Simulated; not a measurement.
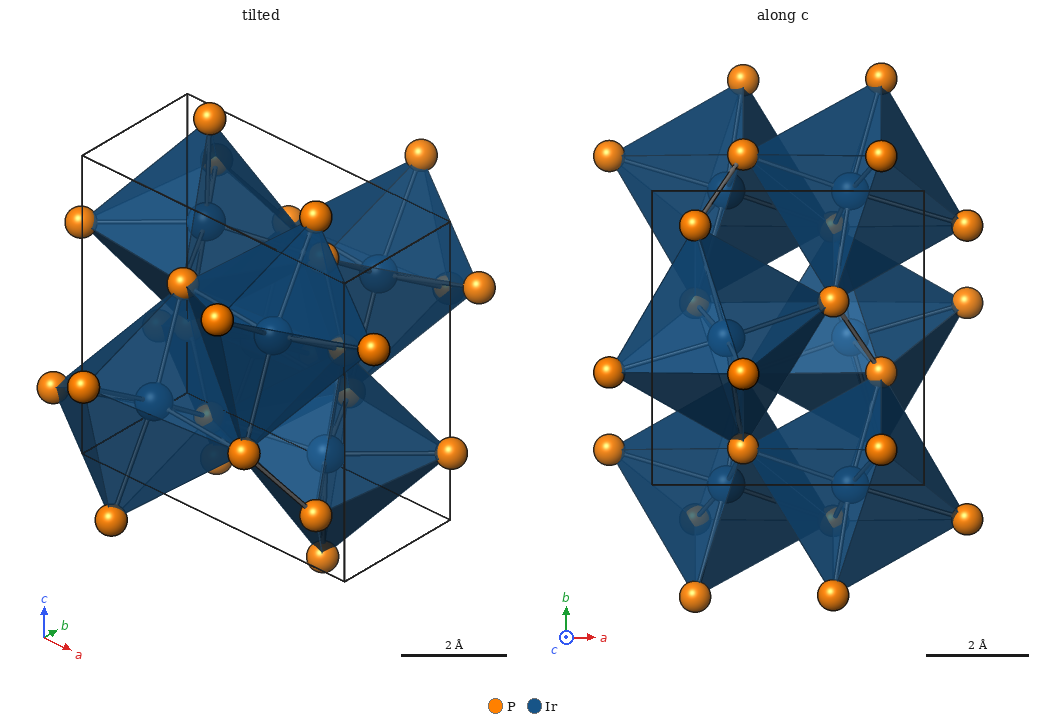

Crystal structure, polyhedral style, seen slightly off an axis and along the c axis. The wireframe shows the conventional unit cell. A few atoms beyond the faces are included.

P2Ir, space group P2_1/c (No. 14), a = 5.770 Å, b = 5.806 Å, c = 5.870 Å, α = 90.00°, β = 111.32°, γ = 90.00°. Origin of the cell: a structure listed in the Materials Project. Earlier steps of the study may have refined or changed the cell and positions. The program was used for an electronic-structure calculation on it.

This one geometry was computed with an electronic-structure code (DFT, plane waves, PAW) at five levels of theory: PBE0, r2SCAN, PBE, PBE with spin-orbit coupling and HSE06. It was relaxed beforehand with r2SCAN.

Question: Which level gives the highest pressure at this volume, and what does that say about its equilibrium volume?

Answer: Highest: PBE (2.9 GPa) and PBE with spin-orbit coupling (2.9 GPa), which points to the largest equilibrium volume. Lowest, with the smallest volume: PBE0 (-3.5 GPa) and HSE06 (-3.4 GPa). Levels within 0.5 GPa of each other can't be told apart.

Question: How does the band gap change with the level of theory?

Answer: PBE with spin-orbit coupling: a gap of 0.67 eV, indirect; PBE: a gap of 0.67 eV, indirect; r2SCAN: a gap of 0.75 eV, indirect; HSE06: a gap of 1.17 eV, indirect; PBE0: a gap of 1.82 eV, indirect.

Question: Collect the results in a table.

Answer:
| level | cutoff (eV) | k-mesh of the run's cell | gap (eV) | pressure (GPa) |
| --- | --- | --- | --- | --- |
| PBE0 | 420 | 4×4×4 | 1.82 | -3.5 |
| r2SCAN | 500 | 6×4×6 | 0.75 | 0.0 |
| PBE | 420 | 6×4×6 | 0.67 | 2.9 |
| PBE with spin-orbit coupling | 420 | 6×4×6 | 0.67 | 2.9 |
| HSE06 | 420 | 4×4×4 | 1.17 | -3.4 |

Gaps are taken on the k-mesh or band path of each run.

Cost: 5 timed runs behind this (inputs of 12 atoms) took 13 s to 2 min of wall time each (median 14 s), on one NVIDIA H100 GPU, with 2 threads of AMD EPYC 7R13 (Zen 3). Among them: r2SCAN single point, 13 s; PBE band structure, 14 s; HSE06 single point, 1.7 min; PBE0 single point, 2 min. This isn't a like-for-like benchmark. The hosts were shared with other jobs. The program was a development build.
